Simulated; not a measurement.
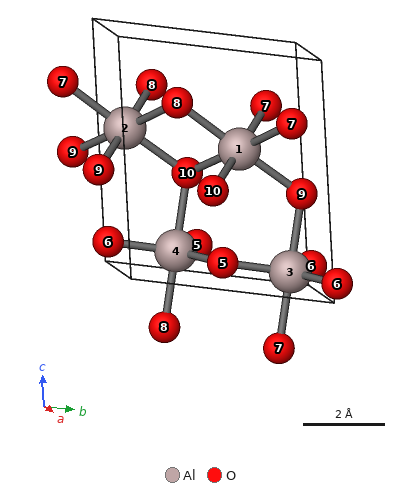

Figure 1. The input geometry (ball-and-stick view of the cell of the calculation, seen slightly off an axis; bonded neighbours outside the cell are drawn too; atoms are numbered from 1 in the order of the input). An atom can appear more than once, as a periodic image.

Phonon calculation, with input and output: Al₂O₃ (part 1 of 2)

- system: Al₂O₃ (R3m, 10 atoms in the cell)
- method: DFT r2SCAN, scalar-relativistic, plane waves, PAW

The structure derives from a Materials Project entry. The run did not end well. It belongs to a series of runs on one base structure; here: zone-centre modes of this cell by finite displacements. Figures and captions count atoms from 1; the log counts them from 0 in places.

**The input**
```yaml
crystal:
  lattice:
    - [-3.0027803822, 0.0, 0.0]
    - [0.0, 5.200968186, 0.0]
    - [1.5013901911, -0.866828031, -5.7800285107]
  atoms:
    - { symbol: Al, position: [0.7895739936, 0.5965246646, 0.5791479873] }
    - { symbol: Al, position: [0.2895739936, 0.0965246646, 0.5791479873] }
    - { symbol: Al, position: [0.539977899, 0.8466592997, 0.079955798] }
    - { symbol: Al, position: [0.039977899, 0.3466592997, 0.079955798] }
    - { symbol: O, position: [0.542075507, 0.514025169, 0.0841510139] }
    - { symbol: O, position: [0.0420755069, 0.014025169, 0.0841510139] }
    - { symbol: O, position: [0.3731991494, 0.7910663831, 0.7463982987] }
    - { symbol: O, position: [0.8731991494, 0.2910663831, 0.7463982987] }
    - { symbol: O, position: [0.709674981, 0.9032249937, 0.419349962] }
    - { symbol: O, position: [0.209674981, 0.4032249937, 0.419349962] }
basis:
  ecutwfc: 500
kpoints:
  mp_grid: { grid: [8, 6, 8] }
hamiltonian:
  xc: r2scan
scf:
  occupations: { method: gaussian, width: 0.05 }
output:
  eigenvalues: true
phonons:
  method: fd
  supercell: [1, 1, 1]
  amplitude: 0.02
  eigenvectors: true
  dielectric: false
```

Hardware: 2 threads of Intel Xeon @ 2.50GHz (Skylake/Cascade Lake), 32 GiB of memory available, shared host.

Launched with:
```bash
dft run input.yaml --threads 2 --pin off --max-ram 5120MiB --backend cpu --events-out ev --progress --plain --runs-dir out
```

**Log**
```
Engine: dft, x86_64-unknown-linux-gnu
Pseudopotentials: kind: paw
Pseudopotential: Al, paw, valence charge 3, recommended cutoff 500 eV (meta_gga), Al.paw
Pseudopotential: O, paw, valence charge 6, recommended cutoff 500 eV (meta_gga), O.paw
Functional definition: r2SCAN
  parameter k0 = 0.174
  parameter k1 = 0.065
  parameter a1 = 4.9479
  exchange = r2scan_x(k0 = k0, k1 = k1, a1 = a1)
  correlation = r2scan_c
Crystal: 10 atoms, lattice volume = 90.269 Å³
Basis set: ecut = 500 eV, 2285 PW (Γ), exchange–correlation on 144×240×270 points (216 copies of the dense FFT grid, shifted against one another)
Bands: 34, of which v1, the nominal top of the filled ones, is band 24 counted from 1 (23 counted from 0)
Symmetry: 4 space group operations
k-points: 114 of 384 (time reversal used)
Non-local potential: Al, projectors of the file, l = 0: 2, l = 1: 2, l = 2: 1
Non-local potential: O, projectors of the file, l = 0: 2, l = 1: 2, l = 2: 1
PAW form: soft (Blöchl's): semilocal exchange-correlation on the pseudo side does not see the compensation charge
PAW frozen core: Al, regenerated for the run's functional (the file was generated under x = pbe(κ = 0.804, μ = 0.2195149727645171), c = pbe(β = 0.06672455060314922))
PAW frozen core: O, regenerated for the run's functional (the file was generated under x = pbe(κ = 0.804, μ = 0.2195149727645171), c = pbe(β = 0.06672455060314922))
PAW one-centre angular grid: Al, 302 points (default); XC on 160 Gauss nodes
PAW one-centre angular grid: O, 302 points (default); XC on 160 Gauss nodes
Initial density: superposition of atomic densities (neutral atoms: chi_scale 0, normalization atom), corrected by the library's trained network
Initial wavefunctions: pseudopotential atomic-orbital guess
Functional: x = r2scan, c = r2scan; τ floored in thin density (d = 2e-4 eV/Å³)
SCF iter   1: F=—  HF=-5589.108423 eV  |F-HF|=—  |Δ(HF+E_count)|=         —  Δρ=9.20e-3  dr2=8.06e-2  dr2_τ=6.39e-1  ethr=1.77e-3  ⟨swp⟩=7.3  Hψ=20772  notcnv=0  defer=71
preconditioner: auto → Resta (q_TF=auto, 2.456 Å⁻¹)  ε∞=3.2  [insulator: Δε(μ)=5.077 eV  Ē_g=18.127 eV  σ=0.050 eV  W_gap=1.00  n_scr=22 (ndim 8)  ℏωp=27.1 eV  f_vac=0.000  D(μ)=0.00/eV (n_scr^D=0)  ε∞_Penn≈3.2]
SCF iter   2: F=—  HF=-5589.565347 eV  |F-HF|=—  |Δ(HF+E_count)|=   4.57e-1  Δρ=5.77e-3  dr2=2.24e-2  dr2_τ=1.57e-3  ethr=1.68e-4  ⟨swp⟩=3.0  Hψ=8785  notcnv=0  defer=476
SCF iter   3: F=—  HF=-5589.561841 eV  |F-HF|=—  |Δ(HF+E_count)|=   3.51e-3  Δρ=1.46e-3  dr2=1.12e-3  dr2_τ=2.36e-4  ethr=4.67e-5  ⟨swp⟩=2.2  Hψ=6125  notcnv=0  defer=476
SCF iter   4: F=—  HF=-5589.561748 eV  |F-HF|=—  |Δ(HF+E_count)|=   9.37e-5  Δρ=7.74e-4  dr2=4.13e-4  dr2_τ=7.51e-5  ethr=2.34e-6  ⟨swp⟩=2.0  Hψ=5905  notcnv=0  defer=476
SCF iter   5: F=—  HF=-5589.561642 eV  |F-HF|=—  |Δ(HF+E_count)|=   1.06e-4  Δρ=1.36e-4  dr2=1.61e-5  dr2_τ=1.16e-6  ethr=8.60e-7  ⟨swp⟩=2.1  Hψ=5514  notcnv=0  defer=476
SCF iter   6: F=—  HF=-5589.561640 eV  |F-HF|=—  |Δ(HF+E_count)|=   1.52e-6  Δρ=7.77e-5  dr2=5.04e-6  dr2_τ=2.30e-7  ethr=3.36e-8  ⟨swp⟩=2.0  Hψ=6115  notcnv=0  defer=476
SCF iter   7: F=—  HF=-5589.561640 eV  |F-HF|=—  |Δ(HF+E_count)|=   5.81e-7  Δρ=1.20e-5  dr2=9.75e-8  dr2_τ=7.39e-9  ethr=1.05e-8  ⟨swp⟩=2.2  Hψ=5392  notcnv=0  defer=476
SCF iter   8: F=—  HF=-5589.561637 eV  |F-HF|=—  |Δ(HF+E_count)|=   3.00e-6  Δρ=5.79e-6  dr2=2.27e-8  dr2_τ=2.64e-9  ethr=2.03e-10  ⟨swp⟩=2.0  Hψ=6013  notcnv=0  defer=476
SCF iter   9: F=-5589.561637 eV  HF=-5589.561637 eV  |F-HF|=4.51e-10  |Δ(HF+E_count)|=   3.92e-9  Δρ=1.00e-6  dr2=8.18e-10  dr2_τ=7.05e-11  ethr=2.08e-12  ⟨swp⟩=10.4  Hψ=20982  notcnv=0
SCF 1 converged in 9 iterations: F = -5589.561637 eV  dr2 = 8.18e-10
  greatest PAW one-centre occupation: 0.872 electrons in one spin orbital (limit 2), on the O atom at site 5 (counted from 0), in its partial waves of l = 0
Initial density: handed on by an earlier stage of this run
Initial wavefunctions: those handed on with the density
iter 1 solved again at ethr=1.69e-12 eV; its pass at ethr=3.10e-3 eV (dr2=8.09e-10 eV) is discarded
SCF iter   1: F=—  HF=-5589.561637 eV  |F-HF|=—  |Δ(HF+E_count)|=         —  Δρ=1.00e-6  dr2=8.18e-10  dr2_τ=7.06e-11  ethr=1.69e-12  ⟨swp⟩=1.4  Hψ=14002  notcnv=0
preconditioner: auto → Resta (q_TF=auto, 2.456 Å⁻¹)  ε∞=3.3  [insulator: Δε(μ)=5.065 eV  Ē_g=18.003 eV  σ=0.050 eV  W_gap=1.00  n_scr=22 (ndim 8)  ℏωp=27.1 eV  f_vac=0.000  D(μ)=0.00/eV (n_scr^D=0)  ε∞_Penn≈3.3]
SCF iter   2: F=-5589.561637 eV  HF=-5589.561637 eV  |F-HF|=6.37e-12  |Δ(HF+E_count)|=  1.46e-10  Δρ=3.93e-7  dr2=1.25e-10  dr2_τ=2.09e-11  ethr=1.69e-12  ⟨swp⟩=4.0  Hψ=11384  notcnv=0
SCF 2 converged in 2 iterations: F = -5589.561637 eV  dr2 = 1.25e-10
Symmetry: 2 space group operations
iter 1 solved again at ethr=2.66e-6 eV; its pass at ethr=3.10e-3 eV (dr2=1.27e-3 eV) is discarded
SCF iter   1: F=—  HF=-5589.554089 eV  |F-HF|=—  |Δ(HF+E_count)|=         —  Δρ=1.47e-3  dr2=1.36e-3  dr2_τ=1.88e-4  ethr=2.66e-6  ⟨swp⟩=2.1  Hψ=15799  notcnv=0  defer=412
preconditioner: auto → Resta (q_TF=auto, 2.456 Å⁻¹)  ε∞=3.3  [insulator: Δε(μ)=5.060 eV  Ē_g=18.003 eV  σ=0.050 eV  W_gap=1.00  n_scr=22 (ndim 8)  ℏωp=27.1 eV  f_vac=0.000  D(μ)=0.00/eV (n_scr^D=0)  ε∞_Penn≈3.3]
SCF iter   2: F=—  HF=-5589.553904 eV  |F-HF|=—  |Δ(HF+E_count)|=   1.85e-4  Δρ=5.30e-4  dr2=1.84e-4  dr2_τ=2.12e-5  ethr=2.66e-6  ⟨swp⟩=2.0  Hψ=5879  notcnv=0  defer=412
SCF iter   3: F=—  HF=-5589.553886 eV  |F-HF|=—  |Δ(HF+E_count)|=   1.80e-5  Δρ=1.74e-4  dr2=2.32e-5  dr2_τ=2.87e-6  ethr=3.84e-7  ⟨swp⟩=2.2  Hψ=5436  notcnv=0  defer=412
SCF iter   4: F=—  HF=-5589.553888 eV  |F-HF|=—  |Δ(HF+E_count)|=   2.24e-6  Δρ=4.65e-5  dr2=1.68e-6  dr2_τ=7.87e-8  ethr=4.83e-8  ⟨swp⟩=2.0  Hψ=6113  notcnv=0  defer=412
SCF iter   5: F=—  HF=-5589.553886 eV  |F-HF|=—  |Δ(HF+E_count)|=   2.28e-6  Δρ=1.46e-5  dr2=1.39e-7  dr2_τ=2.21e-8  ethr=3.50e-9  ⟨swp⟩=2.0  Hψ=5906  notcnv=0  defer=412
SCF iter   6: F=—  HF=-5589.553886 eV  |F-HF|=—  |Δ(HF+E_count)|=   2.93e-8  Δρ=4.66e-6  dr2=1.19e-8  dr2_τ=1.50e-9  ethr=2.89e-10  ⟨swp⟩=2.0  Hψ=5775  notcnv=0  defer=412
SCF iter   7: F=—  HF=-5589.553886 eV  |F-HF|=—  |Δ(HF+E_count)|=  8.62e-10  Δρ=7.01e-7  dr2=4.54e-10  dr2_τ=4.12e-11  ethr=2.49e-11  ⟨swp⟩=2.0  Hψ=6061  notcnv=0  defer=412
SCF iter   8: F=-5589.553886 eV  HF=-5589.553886 eV  |F-HF|=2.27e-11  |Δ(HF+E_count)|=  5.91e-11  Δρ=2.58e-7  dr2=4.23e-11  dr2_τ=5.86e-12  ethr=1.00e-12  ⟨swp⟩=4.0  Hψ=12349  notcnv=0
SCF 3 converged in 8 iterations: F = -5589.553886 eV  dr2 = 4.23e-11
  greatest PAW one-centre occupation: 0.873 electrons in one spin orbital (limit 2), on the O atom at site 5 (counted from 0), in its partial waves of l = 0
iter 1 solved again at ethr=7.12e-9 eV; its pass at ethr=3.10e-3 eV (dr2=3.42e-6 eV) is discarded
SCF iter   1: F=—  HF=-5589.553588 eV  |F-HF|=—  |Δ(HF+E_count)|=         —  Δρ=9.23e-5  dr2=3.70e-6  dr2_τ=1.12e-6  ethr=7.12e-9  ⟨swp⟩=2.0  Hψ=14892  notcnv=0  defer=468
preconditioner: auto → Resta (q_TF=auto, 2.456 Å⁻¹)  ε∞=3.3  [insulator: Δε(μ)=5.061 eV  Ē_g=18.004 eV  σ=0.050 eV  W_gap=1.00  n_scr=22 (ndim 8)  ℏωp=27.1 eV  f_vac=0.000  D(μ)=0.00/eV (n_scr^D=0)  ε∞_Penn≈3.3]
SCF iter   2: F=—  HF=-5589.553588 eV  |F-HF|=—  |Δ(HF+E_count)|=   2.29e-7  Δρ=3.69e-5  dr2=3.83e-7  dr2_τ=1.25e-7  ethr=7.12e-9  ⟨swp⟩=2.0  Hψ=6071  notcnv=0  defer=468
SCF iter   3: F=—  HF=-5589.553588 eV  |F-HF|=—  |Δ(HF+E_count)|=   1.81e-7  Δρ=1.25e-5  dr2=5.46e-8  dr2_τ=1.45e-8  ethr=7.99e-10  ⟨swp⟩=2.2  Hψ=4663  notcnv=0  defer=468
SCF iter   4: F=—  HF=-5589.553588 eV  |F-HF|=—  |Δ(HF+E_count)|=   3.06e-8  Δρ=1.85e-6  dr2=2.07e-9  dr2_τ=2.16e-10  ethr=1.14e-10  ⟨swp⟩=2.0  Hψ=5431  notcnv=0  defer=468
SCF iter   5: F=—  HF=-5589.553588 eV  |F-HF|=—  |Δ(HF+E_count)|=  5.73e-10  Δρ=7.35e-7  dr2=3.70e-10  dr2_τ=6.30e-11  ethr=4.32e-12  ⟨swp⟩=2.0  Hψ=5703  notcnv=0  defer=468
SCF iter   6: F=-5589.553588 eV  HF=-5589.553588 eV  |F-HF|=1.82e-12  |Δ(HF+E_count)|=  7.19e-11  Δρ=1.50e-7  dr2=1.65e-11  dr2_τ=1.68e-12  ethr=1.00e-12  ⟨swp⟩=4.0  Hψ=12135  notcnv=0
SCF 4 converged in 6 iterations: F = -5589.553588 eV  dr2 = 1.65e-11
  greatest PAW one-centre occupation: 0.873 electrons in one spin orbital (limit 2), on the O atom at site 4 (counted from 0), in its partial waves of l = 0
Symmetry: 1 space group operations
k-points: 196 of 384 (time reversal used)
iter 1 solved again at ethr=1.38e-6 eV; its pass at ethr=3.10e-3 eV (dr2=6.64e-4 eV) is discarded
```
